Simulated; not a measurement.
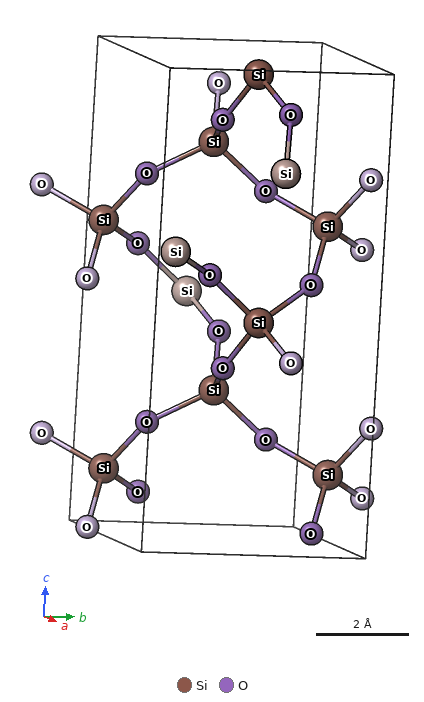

Figure 1. The structure as given in the input (ball-and-stick view of the cell of the calculation, set on other vectors, seen slightly off an axis; neighbours outside the cell are drawn fainter). An atom can appear more than once, as a periodic image. Near neighbours in the periodic cell (some may lie outside the picture): Si has 4 O at 1.63 Å; Si has 2 O at 1.63 Å; O has 2 Si at 1.63 Å; O has 1 Si at 1.63 Å.

SiO₂: single-point calculation

The run: single-point calculation of SiO₂ (P1, 18 atoms in the cell). Method and program: DFT PBE, scalar-relativistic, plane waves, PAW, no spin polarisation.

The structure derives from an entry of the Crystallography Open Database. It belongs to a series of runs on one base structure; here: the crystal above the cut slid by 0.4 of the vector 0 a1 + 1 a2 (5.020 Å). Figures and captions count atoms from 1; the log counts them from 0 in places.

The input
```yaml
crystal:
  lattice:
    - [-5.020140861, 0.0, 0.0]
    - [-2.5100704305, -4.3475695162, 0.0]
    - [-1.0040281722, -1.7390278065, 11.0179216942]
  atoms:
    - { symbol: Si, position: [0.5234851615, -0.3205466667, 0.8013666667] }
    - { symbol: Si, position: [0.5234851615, -0.1205466667, 0.3013666667] }
    - { symbol: Si, position: [0.4765148385, 0.1362718282, 0.9680333333] }
    - { symbol: Si, position: [0.4765148385, 0.3362718282, 0.4680333333] }
    - { symbol: Si, position: [1.0, 0.4226348385, 0.1347] }
    - { symbol: Si, position: [1.0, 0.2226348385, 0.6347] }
    - { symbol: O, position: [0.8413145012, 0.4492558751, 0.7374200325] }
    - { symbol: O, position: [0.8413145012, 0.6492558751, 0.2374200325] }
    - { symbol: O, position: [0.4144616106, 0.4796798216, 0.9040866991] }
    - { symbol: O, position: [0.4144616106, 0.6796798216, 0.4040866991] }
    - { symbol: O, position: [0.7442238881, 0.3861602643, 0.0707533658] }
    - { symbol: O, position: [0.7442238881, 0.1861602643, 0.5707533658] }
    - { symbol: O, position: [0.1586854988, 0.5727464024, 0.0319799675] }
    - { symbol: O, position: [0.1586854988, 0.3727464024, 0.5319799675] }
    - { symbol: O, position: [0.5855383894, -0.0903492085, 0.8653133009] }
    - { symbol: O, position: [0.5855383894, 0.1096507915, 0.3653133009] }
    - { symbol: O, position: [0.2557761119, -0.1207731549, 0.6986466342] }
    - { symbol: O, position: [0.2557761119, 0.0792268451, 0.1986466342] }
basis:
  ecutwfc: 420
kpoints:
  mp_grid: { grid: [5, 5, 2] }
hamiltonian:
  xc: pbe
scf:
  occupations: { method: gaussian, width: 0.05 }
output:
  forces: true
  stress: true
  eigenvalues: true
  write_density: true
  write_potential: true
  elf: true
  volumetric_format: npy
```

Run on 2 threads of Intel Xeon (Granite Rapids), 192 GiB of memory available, shared host.

Launched with:
```bash
dft run input.yaml --threads 2 --pin off --max-ram 5120MiB --backend cpu --events-out ev --progress --plain --runs-dir out
```

Log
```
Engine: dft, x86_64-unknown-linux-gnu
Pseudopotentials: kind: paw
Pseudopotential: Si, paw, valence charge 4, recommended cutoff 420 eV (normal), Si.paw
Pseudopotential: O, paw, valence charge 6, recommended cutoff 420 eV (normal), O.paw
Functional definition: PBE
  parameter kappa = 0.804
  parameter beta = 0.06672455060314922
  exchange = pbe_x(kappa = kappa, mu = beta*pi^2/3)
  correlation = pbe_c(beta = beta)
Crystal: 18 atoms, lattice volume = 240.471 Å³
Basis set: ecut = 420 eV, 4721 PW (Γ), exchange–correlation on 72×72×150 points (8 copies of the dense FFT grid, shifted against one another)
Bands: 66, of which v1, the nominal top of the filled ones, is band 48 counted from 1 (47 counted from 0)
Symmetry: 1 space group operations
Space group: P1 (ITA 1), of the structure as read, at distance tolerance 6.2e-5 Å
k-points: 26 of 50 (time reversal used)
Non-local potential: Si, projectors of the file, l = 0: 2, l = 1: 2, l = 2: 2
Non-local potential: O, projectors of the file, l = 0: 2, l = 1: 2, l = 2: 1
PAW form: soft (Blöchl's): semilocal exchange-correlation on the pseudo side does not see the compensation charge
PAW one-centre angular grid: Si, 110 points (default); XC on 64 Gauss nodes
PAW one-centre angular grid: O, 110 points (default); XC on 64 Gauss nodes
Initial density: superposition of atomic densities (neutral atoms: chi_scale 0, normalization atom), corrected by the library's trained network
Initial wavefunctions: pseudopotential atomic-orbital guess
Functional: x = pbe(κ = 0.804, μ = 0.2195149727645171), c = pbe(β = 0.06672455060314922)
SCF iter   1: F=—  HF=-10634.115527 eV  |F-HF|=—  |Δ(HF+E_count)|=         —  Δρ=1.10e-2  dr2=3.04e-1  ethr=1.77e-3  ⟨swp⟩=6.1  Hψ=8295  notcnv=0  defer=251
preconditioner: auto → LDOS  [insulator: Δε(μ)=0.135 eV  Ē_g=15.633 eV  σ=0.050 eV  W_gap=0.65  n_scr=46 (ndim 8)  ℏωp=23.5 eV  f_vac=0.131  D(μ)=2.59/eV (n_scr^D=4)  ε∞_Penn≈3.3  β→1.0]
SCF iter   2: F=—  HF=-10634.210015 eV  |F-HF|=—  |Δ(HF+E_count)|=   9.45e-2  Δρ=2.59e-2  dr2=1.91e0  ethr=3.17e-4  ⟨swp⟩=3.5  Hψ=3404  notcnv=0  defer=346  recentre
SCF iter   3: F=—  HF=-10634.056470 eV  |F-HF|=—  |Δ(HF+E_count)|=   1.54e-1  Δρ=6.14e-3  dr2=9.79e-2  ethr=3.17e-4  ⟨swp⟩=3.3  Hψ=3172  notcnv=0  defer=312
SCF iter   4: F=—  HF=-10634.038154 eV  |F-HF|=—  |Δ(HF+E_count)|=   1.83e-2  Δρ=2.11e-3  dr2=1.07e-2  ethr=1.02e-4  ⟨swp⟩=3.5  Hψ=2657  notcnv=0  defer=312
SCF iter   5: F=—  HF=-10634.037259 eV  |F-HF|=—  |Δ(HF+E_count)|=   8.96e-4  Δρ=1.59e-3  dr2=6.72e-3  ethr=1.11e-5  ⟨swp⟩=2.3  Hψ=2588  notcnv=0  defer=312
SCF iter   6: F=—  HF=-10634.037052 eV  |F-HF|=—  |Δ(HF+E_count)|=   2.07e-4  Δρ=1.34e-3  dr2=5.16e-3  ethr=7.00e-6  ⟨swp⟩=2.0  Hψ=2023  notcnv=0  defer=312
SCF iter   7: F=—  HF=-10634.036878 eV  |F-HF|=—  |Δ(HF+E_count)|=   1.74e-4  Δρ=8.26e-4  dr2=1.89e-3  ethr=5.38e-6  ⟨swp⟩=1.0  Hψ=1407  notcnv=0  defer=312
SCF iter   8: F=—  HF=-10634.036816 eV  |F-HF|=—  |Δ(HF+E_count)|=   6.14e-5  Δρ=3.07e-4  dr2=1.95e-4  ethr=1.96e-6  ⟨swp⟩=1.0  Hψ=1405  notcnv=0  defer=312
SCF iter   9: F=—  HF=-10634.036829 eV  |F-HF|=—  |Δ(HF+E_count)|=   1.30e-5  Δρ=1.44e-4  dr2=3.57e-5  ethr=2.03e-7  ⟨swp⟩=2.0  Hψ=2221  notcnv=0  defer=312
SCF iter  10: F=—  HF=-10634.036612 eV  |F-HF|=—  |Δ(HF+E_count)|=   2.17e-4  Δρ=6.21e-5  dr2=4.71e-6  ethr=3.72e-8  ⟨swp⟩=2.0  Hψ=2233  notcnv=0  defer=312
SCF iter  11: F=—  HF=-10634.036615 eV  |F-HF|=—  |Δ(HF+E_count)|=   3.61e-6  Δρ=2.62e-5  dr2=9.91e-7  ethr=4.91e-9  ⟨swp⟩=2.0  Hψ=2433  notcnv=0  defer=312
SCF iter  12: F=—  HF=-10634.036616 eV  |F-HF|=—  |Δ(HF+E_count)|=   2.95e-7  Δρ=1.17e-5  dr2=1.57e-7  ethr=1.03e-9  ⟨swp⟩=2.0  Hψ=2355  notcnv=0  defer=312
SCF iter  13: F=-10634.036616 eV  HF=-10634.036616 eV  |F-HF|=2.02e-9  |Δ(HF+E_count)|=   5.81e-8  Δρ=4.09e-6  dr2=2.16e-8  ethr=1.04e-10  ⟨swp⟩=20.7  Hψ=14248  notcnv=0
SCF 1 converged in 13 iterations: F = -10634.036616 eV  dr2 = 2.16e-8
  greatest PAW one-centre occupation: 0.883 electrons in one spin orbital (limit 2), on the O atom at site 12 (counted from 0), in its partial waves of l = 0
```

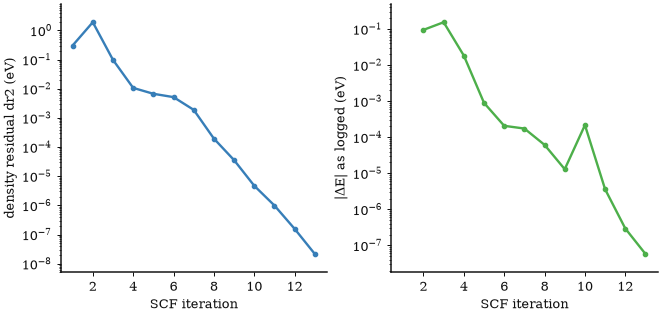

Figure 2. Convergence of the self-consistent field: density residual dr2 and size of the energy change against the SCF iteration. The residual comes down, with one marked jump up, by a factor of about 6, at step 2.

```
SCF converged after 13 iterations
Free energy (F): -10634.036616 eV
Harris-Foulkes:  -10634.036616 eV  (|F-HF|=2.02e-9)
Internal energy: -10634.033288 eV  (E = F + TS)
E sigma→0 (E₀):  -10634.034952 eV
Entropy (-TS):   -0.003327 eV (-0.185 meV/atom)
Fermi energy:    3.768918 eV
--- Per-component energies (eV) ---
  E_band       = -431.333407
  E_kinetic    = 2399.345962
  E_local      = -6076.031405  (includes V_loc(G=0)·N_el)
  E_nonlocal   = 721.363677
  E_hartree    = 2197.455023
  E_xc         = -1221.066486
  E_vxc        = -1416.508276  (∫ρ·V_xc dr)
  E_paw        = -4982.852780  (= ΣΔE_a)
  E_vpaw       = -454.445458  (= ΣTr[D̂ρ^β])
  E_aug_tail   = 0.030735  (compensation charges beyond the density's cutoff)
  E_ewald      = -3672.278015
  E_smearing   = -0.003327  (= −TS)
  E_closure    = 0.000000  (closes the sum)
  Σ components = -10634.036616   (vs F -10634.036616, Δ=0.00e0)
--- Forces (eV/Å), atoms counted from 1 ---
  atom   1  Si     0.13928106     0.76940248    -0.76746849
  atom   2  Si    -0.37257692     0.35539265    -0.28324713
  atom   3  Si    -1.02138880    -1.87685548     0.94309814
  atom   4  Si    -0.00925283    -0.00161640    -0.57834592
  atom   5  Si     2.08824726     0.05137961     0.04497083
  atom   6  Si     0.01922230    -0.08835659    -0.56521516
  atom   7  O     -0.14564620    -0.14185056     0.15287087
  atom   8  O     -0.07070506    -0.58819765     0.74788654
  atom   9  O     -2.58392174     2.20556841    -5.76971659
  atom  10  O      0.08797136     0.04386003     0.25172739
  atom  11  O     -0.40651321     0.45955889     0.00309150
  atom  12  O     -0.13839600     0.02548044     0.28038172
  atom  13  O      2.87613073    -0.98718141     3.84646951
  atom  14  O      0.13171180     0.01893627     0.26311546
  atom  15  O      0.07810984    -0.92457243     0.29912652
  atom  16  O      0.00850611    -0.13176026     0.29732840
  atom  17  O     -0.11649558    -0.00788673     0.27195013
  atom  18  O     -0.56428964     0.81869035     0.56196760
  max |Σ_I F_I| component: 8.70e-6 eV/Å
--- Stress (GPa, compression-positive) ---
        3.637711      -1.982692       3.292234
       -1.982695      -1.095968      -0.069085
        3.292235      -0.069098       7.566208
  P = ⅓ Tr σ = 3.3693 GPa (33.693 kbar)
--- Band table (eV; the first three rows and the last of 26) ---
  k-point 0: bands = ["-17.6415", "-16.9999", "-16.6169", "-16.2572", "-15.9419", "-15.5786", "-15.4074", "-15.2937", "-14.9977", "-14.7765", "-13.8517", "-12.4953", "-7.4361", "-6.5147", "-5.5595", "-4.5944", "-4.1930", "-3.7775", "-3.6035", "-3.4018", "-3.0850", "-2.7116", "-2.2453", "-1.5406", "-1.2727", "-0.9504", "-0.9028", "-0.6997", "-0.4275", "-0.3344", "-0.2355", "-0.0988", "0.0231", "0.2597", "0.3992", "0.6026", "0.6849", "0.9127", "0.9614", "1.3017", "1.4869", "1.6257", "1.8426", "2.0047", "2.2462", "2.9506", "3.3114", "3.6401", "3.7261", "7.0746", "8.1530", "9.1874", "10.1001", "10.7614", "11.0288", "11.0734", "11.3723", "11.7789", "12.2594", "12.4412", "12.5717", "12.9284", "13.1424", "13.5503", "13.8789", "14.0026"]
  k-point 1: bands = ["-17.6362", "-17.0480", "-16.4746", "-16.3339", "-16.0012", "-15.5785", "-15.3671", "-15.2927", "-14.9976", "-14.7762", "-13.8578", "-12.4951", "-7.4115", "-6.5691", "-5.5396", "-4.5229", "-4.2346", "-3.7816", "-3.6049", "-3.4110", "-3.1414", "-2.6391", "-2.2554", "-1.5546", "-1.2958", "-0.9636", "-0.8947", "-0.6652", "-0.4543", "-0.3397", "-0.2204", "-0.0559", "0.1014", "0.2256", "0.2926", "0.5278", "0.7926", "0.9171", "0.9986", "1.2183", "1.5761", "1.6392", "1.8176", "1.9678", "2.2299", "2.9550", "3.3318", "3.6259", "3.7352", "7.0794", "8.0803", "9.3220", "10.0534", "10.7760", "11.0025", "11.2235", "11.3352", "11.8208", "12.0174", "12.2898", "12.5298", "12.9690", "13.3948", "13.6103", "13.7352", "13.9793"]
  k-point 2: bands = ["-17.5307", "-16.9601", "-16.5759", "-16.3193", "-15.9483", "-15.6835", "-15.3866", "-15.2997", "-15.0934", "-14.8501", "-13.8381", "-12.4976", "-7.1472", "-6.3687", "-5.5270", "-4.7781", "-4.2119", "-3.8210", "-3.5543", "-3.4159", "-2.9498", "-2.8598", "-2.2371", "-1.5804", "-1.3426", "-1.0443", "-0.8699", "-0.6925", "-0.4705", "-0.3258", "-0.2134", "-0.0803", "0.0314", "0.2000", "0.3188", "0.6453", "0.6991", "0.8715", "0.9577", "1.1953", "1.4786", "1.6538", "1.7616", "1.9462", "2.2431", "2.9228", "3.5072", "3.7081", "3.8934", "7.1205", "8.5302", "9.4760", "10.2455", "10.8100", "11.0327", "11.1410", "11.4898", "11.6005", "12.1156", "12.3537", "12.4856", "12.7292", "13.0171", "13.4232", "13.6685", "13.8755"]
  k-point 25: bands = ["-17.3900", "-16.6937", "-16.5480", "-16.4384", "-15.9544", "-15.8311", "-15.4956", "-15.4593", "-15.0937", "-14.9378", "-13.8065", "-12.5513", "-6.7963", "-6.1228", "-5.4107", "-4.7129", "-4.3649", "-4.0643", "-3.7208", "-3.3178", "-2.9838", "-2.6936", "-2.2504", "-1.7132", "-1.3677", "-1.0838", "-0.8621", "-0.8166", "-0.5546", "-0.2379", "-0.1289", "-0.0221", "0.1263", "0.2339", "0.4386", "0.5211", "0.6456", "0.8090", "0.9637", "1.1736", "1.3576", "1.4920", "1.7553", "1.9303", "2.3024", "3.0475", "3.3029", "3.4394", "4.2225", "6.9387", "10.0254", "10.3361", "10.6463", "10.8844", "11.2473", "11.4814", "11.7894", "11.9821", "12.1301", "12.2953", "12.3132", "12.4865", "12.5910", "13.0429", "13.2189", "13.3257"]
```

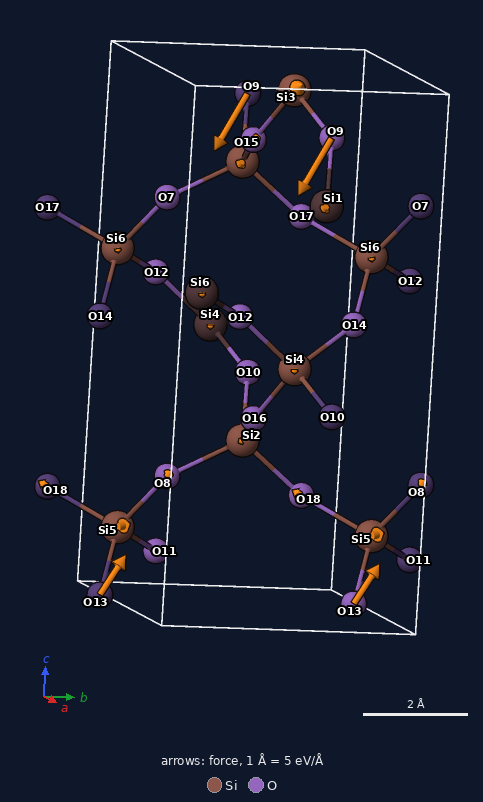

Figure 3. Forces on the atoms as orange arrows (ball-and-stick view of the cell of the calculation, set on other vectors, seen slightly off an axis; neighbours outside the cell are drawn fainter; atoms are numbered from 1 in the order of the input); the smallest are left out. The largest act on O9 (6.70 eV/Å); O13 (4.90 eV/Å); Si3 (2.34 eV/Å); Si5 (2.09 eV/Å). The geometry is not a stationary point of this energy.

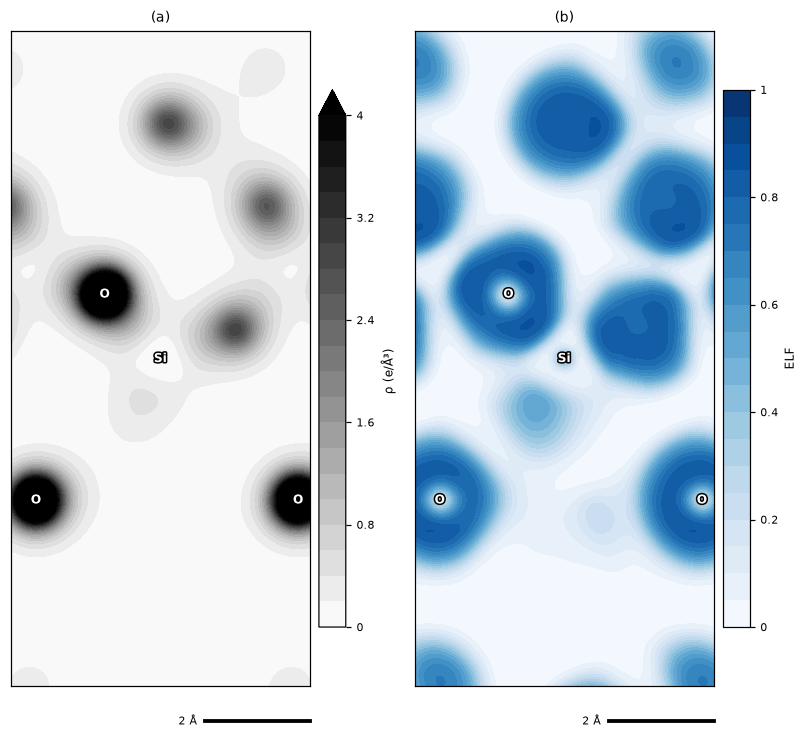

Figure 4. (a) valence pseudo-density; (b) electron localisation function on the (011̄) plane of the conventional cell. Atoms in the plane: Si and O. Si–O (1.63 Å): ρ at the midpoint is about 1.2 e/Å³; the ELF peaks at about 0.85 between the atoms, which marks a polar covalent bond. Away from the nuclei the density in this plane falls to 0.007 e/Å³ at its lowest. Core electrons are frozen (PAW), so the fields are smoothed inside the atomic spheres.

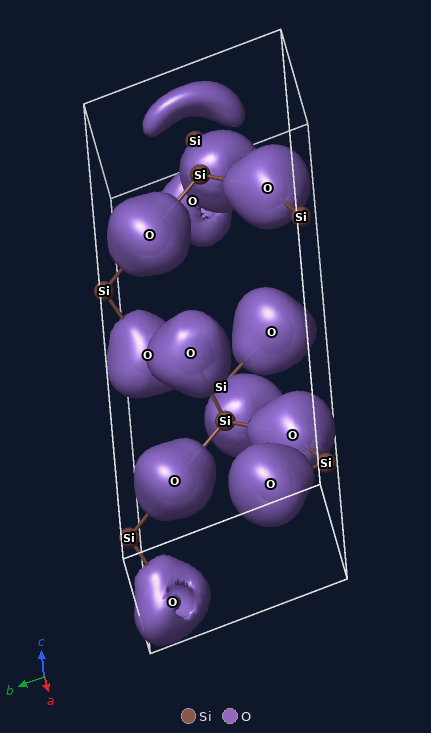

Figure 5. Isosurface of the ELF at 0.75 (purple), seen at an oblique angle. Only the valence region is drawn (cores and ρ < 0.01 e/Å³ removed). Sticks mark near contacts. The outline is the cell set on symmetry axes. Profiles from the grid: Si–O (1.63 Å): the ELF peaks at about 0.85 between the atoms, which marks a shared but strongly polarised pair.

Summary

| quantity | value |
| --- | --- |
| outcome | converged |
| space group (tolerance 0.01 Å) | P1 (1) |
| electrons treated | 96 |
| free energy | −10634.0366 eV |
| Fermi energy | 3.769 eV |
| gap on the k-point mesh | none (metallic) |
| pressure | 3.37 GPa |
| largest force (length of the vector) | 6.696 eV/Å |
| wall time | 17 s (CPU time 34 s) |
| peak memory | 0.68 GiB |
